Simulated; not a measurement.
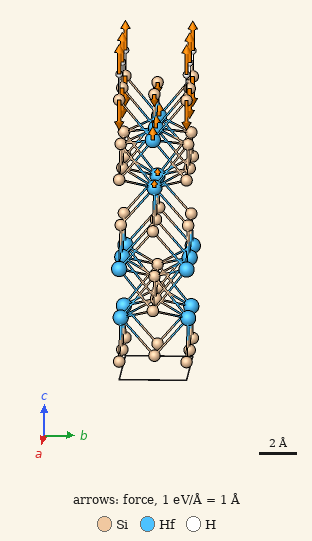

Starting geometry of a slab of composition Hf$_{4}$Si$_{10}$H (cut from the Cmcm phase) with the computed forces as orange arrows. A ball-and-stick model of the 2 × 1 repeat of the cell, outlined in the plane, without the vacuum (origin shifted), seen from a free direction.

Case: H put at a top Si site. The slab is the (0 1 0) face of HfSi2 with H on it. 6 atoms are held fixed.

Computed with DFT PBEsol, scalar-relativistic, plane waves, PAW.

Input
```yaml
crystal:
  lattice:
    - [3.6361020419, 0.0, 0.0]
    - [0.0, 3.6500013776, 0.0]
    - [0.0, 0.0, 33.3512961221]
  atoms:
    - { symbol: Si, position: [0.25, 0.5, 0.2548626587] }
    - { symbol: Si, position: [0.75, 0.0, 0.2550514696] }
    - { symbol: Hf, position: [0.75, 0.5, 0.3174547734] }
    - { symbol: Si, position: [0.25, 0.0, 0.338751673] }
    - { symbol: Si, position: [0.75, 0.0, 0.3862215489] }
    - { symbol: Hf, position: [0.25, 0.5, 0.4075184485] }
    - { symbol: Si, position: [0.25, 0.0, 0.469981728] }
    - { symbol: Si, position: [0.75, 0.5, 0.4701573833] }
    - { symbol: Hf, position: [0.75, 0.0, 0.532373926] }
    - { symbol: Si, position: [0.25, 0.5, 0.5547045289] }
    - { symbol: Si, position: [0.75, 0.5, 0.6040639548] }
    - { symbol: Hf, position: [0.25, 0.0, 0.6206427004] }
    - { symbol: Si, position: [0.25, 0.5, 0.6864543113] }
    - { symbol: Si, position: [0.75, 0.0, 0.6862747355] }
    - { symbol: H, position: [0.25, 0.5, 0.7290313672] }
basis:
  ecutwfc: 420
kpoints:
  mp_grid: { grid: [8, 8, 1] }
hamiltonian:
  xc: pbesol
scf:
  occupations: { method: gaussian, width: 0.1 }
output:
  forces: true
  eigenvalues: true
  write_density: true
  write_potential: true
  elf: true
  volumetric_format: npy
relax:
  adjacent_minimum: "off"
  f_tol: 0.03
  max_steps: 70
  constraints: [{ sites: [0, 1, 2, 3, 4, 5] }]
efield:
  axis: 3
  dipole_correction: true
  ramp_width: 0.04
```

Command:
```bash
dft run input.yaml --threads 2 --pin off --max-ram 5120MiB --backend cpu --events-out ev --progress --plain --runs-dir out
```

What follows when this structure is relaxed?

It isn't relaxed: the largest force vector, on Si atoms, is 1.69 eV/Å. The final displacements follow the starting forces only in part (cosine between the two patterns 0.49). The energy falls by 0.166 eV per cell of the calculation in 4 geometry steps. Largest force component left free by the constraints: 1.7 eV/Å at the start, 0.01 eV/Å at the end. The largest move is that of Si14, 0.20 Å along the normal (−c). Largest moves by element: Si 0.20 Å, H 0.03 Å, Hf 0.01 Å. The lattice vectors keep their values. Near-neighbour distances that change, for instance: Hf12–Si14 2.845 → 2.702 Å, Hf9–Si11 3.008 → 2.912 Å, Si13–H15 1.420 → 1.505 Å, Si10–Hf12 2.858 → 2.907 Å. Bond angles that change, for instance: Hf12–Si14–Hf12 79.4° → 84.6°.

Limits of the set-up: the periodic images lie only 3.6 Å apart, so the values are limited by the cell's size.

Time and hardware: the PBEsol relaxation behind this (15 atoms in its input) took 2.8 min of wall time on 2 threads of Intel Xeon 6975P-C (Granite Rapids), with a peak memory of 1.2 GiB. The host was shared, so the time is rough. The program was a development build.
